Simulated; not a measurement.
This input was run:

```
crystal:
  lattice:
    - [3.2024995631, 0.0, 0.0]
    - [0.0, 3.2024995631, 0.0]
    - [0.0, 0.0, 23.494890223]
  atoms:
    - { symbol: Si, position: [0.0, 0.0, 0.3617807923] }
    - { symbol: W, position: [0.5, 0.5, 0.4168358263] }
    - { symbol: Si, position: [0.0, 0.0, 0.4718908603] }
    - { symbol: Si, position: [0.5, 0.5, 0.5281091397] }
    - { symbol: W, position: [0.0, 0.0, 0.5831641737] }
    - { symbol: Si, position: [0.5, 0.5, 0.6382192077] }
basis:
  ecutwfc: 420
kpoints:
  mp_grid: { grid: [9, 9, 1] }
hamiltonian:
  xc: pbesol
scf:
  occupations: { method: gaussian, width: 0.1 }
output:
  forces: true
  eigenvalues: true
  write_density: true
  write_potential: true
  elf: true
  volumetric_format: npy
relax:
  adjacent_minimum: "off"
  f_tol: 0.03
  max_steps: 70
  constraints: [{ sites: [0, 1, 2] }]
efield:
  axis: 3
  dipole_correction: true
  ramp_width: 0.04
```

Command:
```bash
dft run input.yaml --threads 1 --pin off --max-ram 2560MiB --backend cpu --events-out ev --progress --plain --runs-dir out
```

What does the potential across the slab give for the work function?

The work function is 4.56 eV on the top face and 4.62 eV on the bottom face. The two vacuum levels nearly agree, so the slab has next to no dipole along its normal. The outermost atoms are 6.4 Å apart, which leaves 17.1 Å of vacuum in a cell 23.5 Å high.

Spin-orbit coupling is left out, which matters for W.

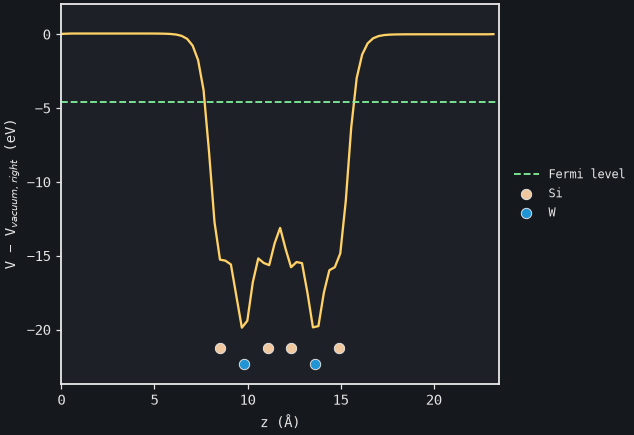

Plane-averaged electrostatic potential energy of an electron across the slab; circles at the bottom mark the heights of the atoms (positions after relaxation).

Time and hardware: a run of the PBEsol relaxation behind this (6 atoms in its input) took 24 s (wall time) on one thread of Intel Xeon 6975P-C (Granite Rapids), with a peak memory of 0.5 GiB. The host was shared, so the time is rough. The program was a development build.
